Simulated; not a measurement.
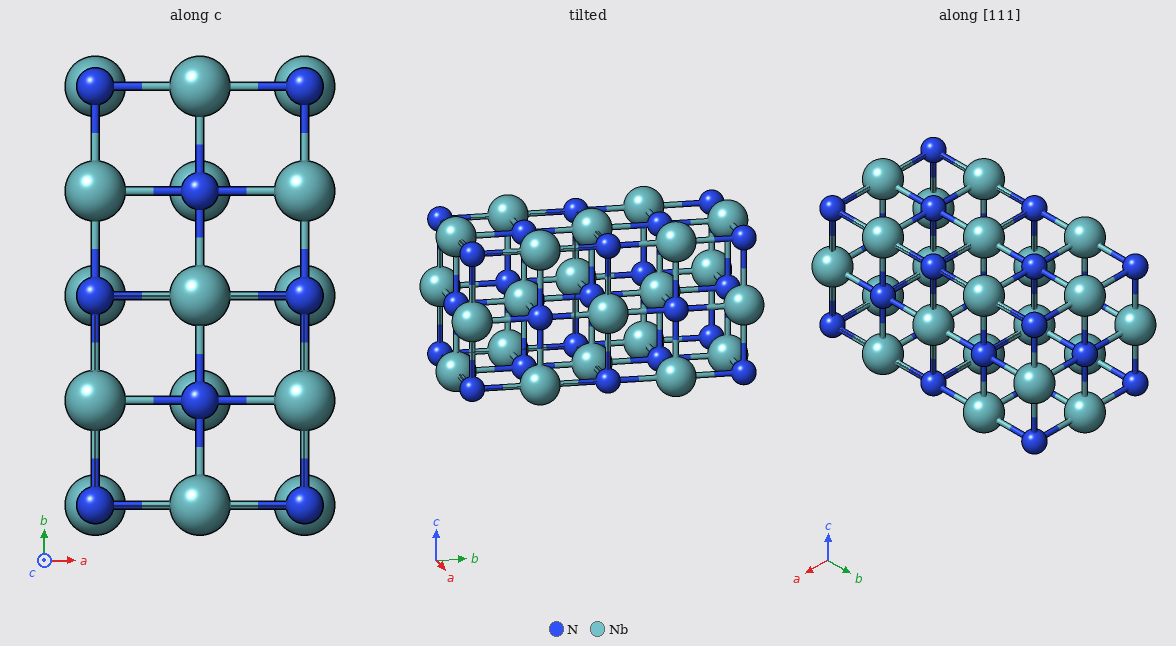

An orthographic ball-and-stick view of the structure, along the c axis, slightly off an axis and along [111]. Shown are 1×2×1 repeats of the conventional unit cell, one of them outlined in solid lines. Cell: a = 4.380 Å, b = 4.380 Å, c = 4.380 Å, α = 90.00°, β = 90.00°, γ = 90.00°.

Give a description of the structure.

Chemical formula NbN. Space group: Fm-3m (No. 225). Lattice: face-centred cubic. In terms of structure types, this is rock salt (NaCl type). One cell contains 4 Nb, 4 N, 8 atoms in all. Each N has six Nb in an octahedral arrangement at about 2.2 Å. Nb is linked to six N in an octahedral arrangement at about 2.2 Å. Some metal-metal contacts may not be counted. The bonds build a three-dimensional framework.

It derives from a structure based on an entry of the Crystallography Open Database. Earlier steps of the study may have refined or changed the cell and positions. It was run through an electronic-structure code as a DFT input.

The PBEsol single point behind this (4 atoms in its input) took 1.1 s of wall time on 4 threads of Intel Xeon 6975P-C (Granite Rapids), with a peak memory of 0.44 GiB. The host was shared, so the time is rough. The program was a development build.
